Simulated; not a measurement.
**Two runs on HfS$_{2}$**

System: HfS$_{2}$ (slab, 6 atoms in the cell).
Method of run 1: DFT PBE+D3(BJ), scalar-relativistic, plane waves, PAW, PAW set soft_1, no spin polarisation.

The structure derives from a Materials Project entry. Text and figures count atoms from 1; the logs count them from 0 in places.

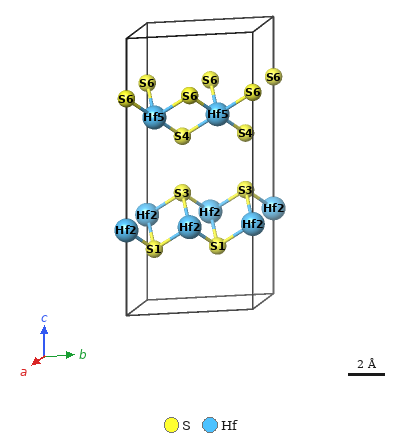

**Figure 1.** The structure as given in the input (ball-and-stick view of the 1 × 2 repeat of the cell, with the vacuum cut short, seen slightly off an axis; atoms are numbered from 1 in the order of the input). Near neighbours in the crystal (not all of them lie inside the picture): S has 3 Hf at 2.55 Å; Hf has 6 S at 2.55 Å.

Input file, run 1:
```yaml
crystal:
  lattice:
    - [3.6183523043, 0.0, 0.0]
    - [-1.8091761521, 3.1335850153, 0.0]
    - [0.0, 0.0, 23.3215601229]
  atoms:
    - { symbol: S, position: [0.6666666667, 0.3333333333, 0.1929545012] }
    - { symbol: Hf, position: [0.0, 0.0, 0.2553598473] }
    - { symbol: S, position: [0.3333333333, 0.6666666667, 0.3177651933] }
    - { symbol: S, position: [0.3333333333, 0.6666666667, 0.4588363731] }
    - { symbol: Hf, position: [-0.3333333333, 0.3333333333, 0.5212417192] }
    - { symbol: S, position: [0.0, 1.0, 0.5836470653] }
basis:
  ecutwfc: 420
kpoints:
  mp_grid: { grid: [9, 9, 1] }
hamiltonian:
  xc: pbe
  pseudopotentials: { kind: paw, paw: { folder: soft_1 } }
  dispersion: d3bj
scf:
  occupations: { method: gaussian, width: 0.05 }
output:
  forces: true
  eigenvalues: true
efield:
  axis: 3
  dipole_correction: true
  ramp_width: 0.04
```

Launched with:
```bash
dft run input.yaml --threads 1 --pin off --max-ram 3072MiB --backend cpu --events-out ev --progress --plain --runs-dir out
```

Hardware: 1 thread of Arm Neoverse N1, 98 GiB of memory available, shared host.

Output, shortened to warnings, some set-up lines, iterations and results (run 1):
```
Basis set: ecut = 420 eV, 5093 PW (Γ), exchange–correlation on 50×50×320 points (8 copies of the dense FFT grid, shifted against one another)
Symmetry: 6 space group operations
k-points: 12 of 81 (time reversal used)
Initial density: superposition of atomic densities (neutral atoms: chi_scale 0, normalization atom)
[...]
SCF iter   1: F=—  HF=-35065.404026 eV  |F-HF|=—  |Δ(HF+E_count)|=         —  Δρ=3.79e-2  dr2=6.08e0  ethr=3.10e-3  p=0.000 e·Å  D=1.36e-6 V/Å  ΔV_dip=-0.00 eV  …
SCF iter   2: F=—  HF=-35063.757812 eV  |F-HF|=—  |Δ(HF+E_count)|=    1.65e0  Δρ=1.52e-2  dr2=6.69e-1  ethr=3.10e-3  p=0.000 e·Å  D=8.51e-5 V/Å  ΔV_dip=-0.00 eV  …
SCF iter   3: F=—  HF=-35063.644831 eV  |F-HF|=—  |Δ(HF+E_count)|=   1.13e-1  Δρ=6.79e-3  dr2=1.07e-1  ethr=8.80e-4  p=-0.000 e·Å  D=-1.73e-5 V/Å  ΔV_dip=0.00 eV  …
SCF iter   4: F=—  HF=-35063.634952 eV  |F-HF|=—  |Δ(HF+E_count)|=   9.88e-3  Δρ=3.30e-3  dr2=1.92e-2  ethr=1.40e-4  p=0.000 e·Å  D=4.10e-5 V/Å  ΔV_dip=-0.00 eV  …
SCF iter   5: F=—  HF=-35063.637343 eV  |F-HF|=—  |Δ(HF+E_count)|=   2.39e-3  Δρ=6.82e-4  dr2=1.29e-3  ethr=2.52e-5  p=-0.000 e·Å  D=-3.05e-5 V/Å  ΔV_dip=0.00 eV  …
SCF iter   6: F=—  HF=-35063.637502 eV  |F-HF|=—  |Δ(HF+E_count)|=   1.59e-4  Δρ=2.04e-4  dr2=1.16e-4  ethr=1.70e-6  p=0.000 e·Å  D=3.88e-5 V/Å  ΔV_dip=-0.00 eV  …
SCF iter   7: F=—  HF=-35063.637616 eV  |F-HF|=—  |Δ(HF+E_count)|=   1.14e-4  Δρ=6.79e-5  dr2=3.77e-5  ethr=1.53e-7  p=-0.000 e·Å  D=-7.52e-5 V/Å  ΔV_dip=0.00 eV  …
SCF iter   8: F=—  HF=-35063.637661 eV  |F-HF|=—  |Δ(HF+E_count)|=   4.46e-5  Δρ=6.15e-5  dr2=7.40e-5  ethr=4.96e-8  p=0.000 e·Å  D=1.71e-4 V/Å  ΔV_dip=-0.00 eV  …
SCF iter   9: F=—  HF=-35063.637653 eV  |F-HF|=—  |Δ(HF+E_count)|=   7.99e-6  Δρ=6.50e-6  dr2=2.64e-7  ethr=4.96e-8  p=-0.000 e·Å  D=-1.00e-5 V/Å  ΔV_dip=0.00 eV  …
SCF iter  10: F=—  HF=-35063.637653 eV  |F-HF|=—  |Δ(HF+E_count)|=   1.66e-7  Δρ=3.80e-6  dr2=1.92e-7  ethr=1.32e-10  p=0.000 e·Å  D=3.32e-5 V/Å  ΔV_dip=-0.00 eV  …
SCF iter  11: F=-35063.637653 eV  HF=-35063.637653 eV  |F-HF|=9.12e-9  |Δ(HF+E_count)|=   2.90e-8  Δρ=1.85e-6  dr2=1.44e-8  ethr=1.32e-10  p=-0.000 e·Å  D=-6.19e-6 V/Å  …
SCF 1 converged in 11 iterations: F = -35063.637653 eV  dr2 = 1.44e-8
SCF converged after 11 iterations
Free energy (F): -35063.637653 eV
Harris-Foulkes:  -35063.637653 eV  (|F-HF|=9.12e-9)
Internal energy: -35063.637653 eV  (E = F + TS)
E sigma→0 (E₀):  -35063.637653 eV
Fermi energy:    1.692701 eV
Dipole field:    D = 0.000071 V/Å  (p = 0.000103 e·Å, saw-weighted, corrected)
Work function:   Φ+ = 5.7678 eV   Φ− = 5.7694 eV
Levels:          The Fermi level and band energies are counted from a zero that moves with the ramp; work functions are not
--- Per-component energies (eV) ---
  E_band       = -1013.556360
  E_kinetic    = 1232.469584
  E_local      = -67407.669207  (includes V_loc(G=0)·N_el)
  E_nonlocal   = 260.113694
  E_hartree    = 32949.153786
  E_xc         = -887.833388
  E_vxc        = -839.133666  (∫ρ·V_xc dr)
  E_paw        = -17829.605319  (= ΣΔE_a)
  E_vpaw       = -157.641079  (= ΣTr[D̂ρ^β])
  E_aug_tail   = 0.000163  (compensation charges beyond the density's cutoff)
  E_efield     = 0.000000  (sawtooth field / dipole correction)
  E_vefield    = 0.000000  (∫n·V_field dr)
  E_ewald      = 16621.341901
  E_disp       = -1.608867  (pairwise vdW)
  E_smearing   = -0.000000  (= −TS)
  E_closure    = -0.000000  (closes the sum)
  Σ components = -35063.637653   (vs F -35063.637653, Δ=0.00e0)
--- Forces (eV/Å), atoms counted from 1 ---
  atom   1  S      0.00000000     0.00000000     0.00711138
  atom   2  Hf     0.00000000    -0.00000000     0.03442682
  atom   3  S      0.00000000    -0.00000000    -0.10644864
  atom   4  S     -0.00000000     0.00000000     0.10636608
  atom   5  Hf    -0.00000000     0.00000000    -0.03430829
  atom   6  S      0.00000000    -0.00000000    -0.00718691
  max |Σ_I F_I| component: 3.96e-5 eV/Å
```

For run 2 the input was changed thus:
```diff
-  mp_grid: { grid: [9, 9, 1] }
+  mp_grid: { grid: [14, 14, 1] }
+  n_extra_bands: 4
+accuracy: low
```

Predict how the results change.

The free energy of run 2 is 0.27 meV per atom lower, the joint effect of these numerical settings. The SCF takes 10 iterations against 11. The irreducible k-points go from 12 to 24. On the same kind of shared host run 2 took about 1.7 times as long.

Output, shortened to warnings, some set-up lines, iterations and results (run 2):
```
Basis set: ecut = 420 eV, 5093 PW (Γ), exchange–correlation on 50×50×320 points (8 copies of the dense FFT grid, shifted against one another)
Symmetry: 6 space group operations
k-points: 24 of 196 (time reversal used)
Initial density: superposition of atomic densities (neutral atoms: chi_scale 0, normalization atom)
[...]
SCF iter   1: F=—  HF=-35065.404431 eV  |F-HF|=—  |Δ(HF+E_count)|=         —  Δρ=3.78e-2  dr2=6.05e0  ethr=3.10e-3  p=0.000 e·Å  D=1.36e-6 V/Å  ΔV_dip=-0.00 eV  …
SCF iter   2: F=—  HF=-35063.762469 eV  |F-HF|=—  |Δ(HF+E_count)|=    1.64e0  Δρ=1.53e-2  dr2=6.88e-1  ethr=3.10e-3  p=0.000 e·Å  D=5.94e-5 V/Å  ΔV_dip=-0.00 eV  …
SCF iter   3: F=—  HF=-35063.643730 eV  |F-HF|=—  |Δ(HF+E_count)|=   1.19e-1  Δρ=6.48e-3  dr2=9.28e-2  ethr=9.05e-4  p=-0.000 e·Å  D=-4.09e-6 V/Å  ΔV_dip=0.00 eV  …
SCF iter   4: F=—  HF=-35063.636855 eV  |F-HF|=—  |Δ(HF+E_count)|=   6.87e-3  Δρ=3.36e-3  dr2=2.15e-2  ethr=1.22e-4  p=0.000 e·Å  D=2.21e-5 V/Å  ΔV_dip=-0.00 eV  …
SCF iter   5: F=—  HF=-35063.638884 eV  |F-HF|=—  |Δ(HF+E_count)|=   2.03e-3  Δρ=6.98e-4  dr2=1.56e-3  ethr=2.83e-5  p=-0.000 e·Å  D=-8.33e-6 V/Å  ΔV_dip=0.00 eV  …
SCF iter   6: F=—  HF=-35063.639091 eV  |F-HF|=—  |Δ(HF+E_count)|=   2.07e-4  Δρ=2.18e-4  dr2=1.49e-4  ethr=2.06e-6  p=0.000 e·Å  D=1.54e-5 V/Å  ΔV_dip=-0.00 eV  …
SCF iter   7: F=—  HF=-35063.639239 eV  |F-HF|=—  |Δ(HF+E_count)|=   1.48e-4  Δρ=6.37e-5  dr2=3.00e-5  ethr=1.97e-7  p=-0.000 e·Å  D=-2.43e-5 V/Å  ΔV_dip=0.00 eV  …
SCF iter   8: F=—  HF=-35063.639284 eV  |F-HF|=—  |Δ(HF+E_count)|=   4.54e-5  Δρ=2.23e-5  dr2=6.14e-6  ethr=3.95e-8  p=0.000 e·Å  D=6.64e-5 V/Å  ΔV_dip=-0.00 eV  …
SCF iter   9: F=—  HF=-35063.639283 eV  |F-HF|=—  |Δ(HF+E_count)|=   5.92e-7  Δρ=1.12e-5  dr2=1.30e-6  ethr=8.09e-9  p=-0.000 e·Å  D=-2.92e-5 V/Å  ΔV_dip=0.00 eV  …
SCF iter  10: F=-35063.639283 eV  HF=-35063.639283 eV  |F-HF|=8.16e-9  |Δ(HF+E_count)|=   6.76e-8  Δρ=3.57e-6  dr2=3.80e-8  ethr=1.32e-10  p=0.000 e·Å  D=6.24e-6 V/Å  …
SCF 1 converged in 10 iterations: F = -35063.639283 eV  dr2 = 3.80e-8
SCF converged after 10 iterations
Free energy (F): -35063.639283 eV
Harris-Foulkes:  -35063.639283 eV  (|F-HF|=8.16e-9)
Internal energy: -35063.639283 eV  (E = F + TS)
E sigma→0 (E₀):  -35063.639283 eV
Fermi energy:    1.682348 eV
Dipole field:    D = -0.000048 V/Å  (p = -0.000071 e·Å, saw-weighted, corrected)
Work function:   Φ+ = 5.7797 eV   Φ− = 5.7786 eV
Levels:          The Fermi level and band energies are counted from a zero that moves with the ramp; work functions are not
--- Per-component energies (eV) ---
  E_band       = -1013.526691
  E_kinetic    = 1232.464903
  E_local      = -67407.684127  (includes V_loc(G=0)·N_el)
  E_nonlocal   = 260.108550
  E_hartree    = 32949.171164
  E_xc         = -887.831435
  E_vxc        = -839.131329  (∫ρ·V_xc dr)
  E_paw        = -17829.601534  (= ΣΔE_a)
  E_vpaw       = -157.635404  (= ΣTr[D̂ρ^β])
  E_aug_tail   = 0.000163  (compensation charges beyond the density's cutoff)
  E_efield     = 0.000000  (sawtooth field / dipole correction)
  E_vefield    = 0.000000  (∫n·V_field dr)
  E_ewald      = 16621.341901
  E_disp       = -1.608867  (pairwise vdW)
  E_smearing   = -0.000000  (= −TS)
  E_closure    = 0.000000  (closes the sum)
  Σ components = -35063.639283   (vs F -35063.639283, Δ=0.00e0)
--- Forces (eV/Å), atoms counted from 1 ---
  atom   1  S      0.00000000     0.00000000     0.00596462
  atom   2  Hf     0.00000000    -0.00000000     0.03446287
  atom   3  S      0.00000000    -0.00000000    -0.10548691
  atom   4  S      0.00000000     0.00000000     0.10552236
  atom   5  Hf    -0.00000000     0.00000000    -0.03454304
  atom   6  S      0.00000000    -0.00000000    -0.00588860
  max |Σ_I F_I| component: 3.13e-5 eV/Å
```

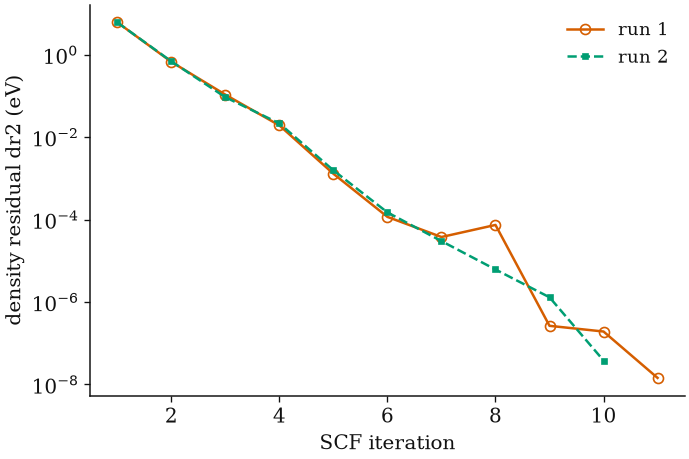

**Figure 2.** Convergence of the two runs: density residual dr2 against the SCF iteration. Run 1 takes 11 iterations in all, and run 2 takes 10.

The two runs side by side:

| quantity | run 1 | run 2 |
| --- | --- | --- |
| outcome | converged | converged |
| free energy per atom (eV) | −5843.9396 | −5843.9399 |
| gap on the mesh (eV) | 1.11 | 1.09 |
| work function (eV) | 5.77 | – |
| largest force (eV/Å) | 0.106 | 0.106 |
| SCF iterations | 11 | 10 |
| irreducible k-points | 12 | 24 |
| plane waves at Γ | 5093 | 5093 |
| wall time (shared host) | 34 s | 59 s |

For both runs: Spin–orbit coupling is left out, which matters for Hf. For run 2: These settings are looser than, or depart from, a standard set-up, so the numbers are not reference values for this system. The input asks for low accuracy.
